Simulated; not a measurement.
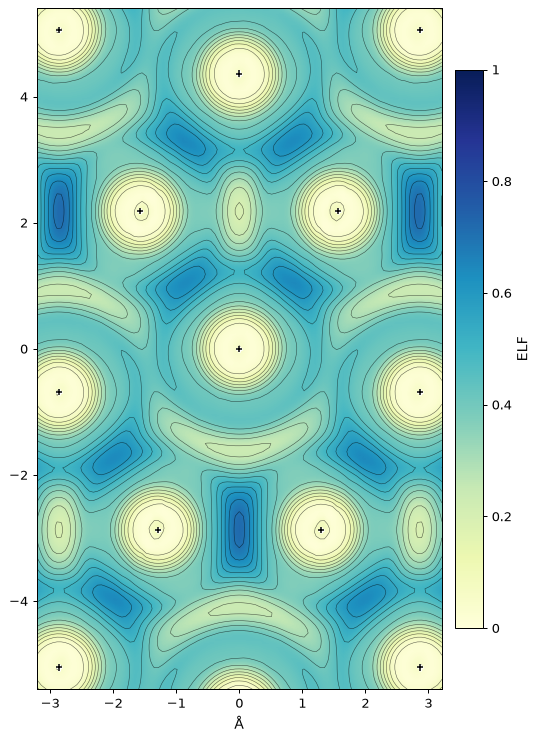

The ELF on a plane through atoms (crosses mark nuclei in the plane).

These are results of DFT r2SCAN, scalar-relativistic, plane waves, PAW, not measurements.

Candidates:
A. Ge, a = 5.20 Å, b = 5.72 Å, c = 10.10 Å, α = 90.00°, β = 90.00°, γ = 90.00°. Space group Fmmm; a cell that goes back to a database of computed crystals (as listed there, or changed since), not necessarily the ambient phase.
B. Cu$_{3}$Pt, a = 3.80 Å, b = 3.80 Å, c = 3.80 Å, α = 90.00°, β = 90.00°, γ = 90.00°. Space group Pm-3m; changed on purpose from its base cell (volume × 1.10); computed pressure about −14 GPa in this cell; computed without spin polarisation.

Which candidate gave the map?

Candidate A: Ge on the (100) plane of the conventional cell, which holds Ge. Ge–Ge (2.58 Å): the ELF peaks at about 0.70 between the atoms. Ge–Ge (2.69 Å): the ELF peaks at about 0.65 between the atoms.

Wall time of the runs with 4 atoms in the input: r2SCAN single point, 36 s on one thread of Arm Neoverse V1; r2SCAN cell relaxation, 5.3 min on 2 threads of Intel Xeon Platinum 8375C (Ice Lake). This isn't a like-for-like benchmark. The hosts were shared, so the times are rough. The program was a development build.
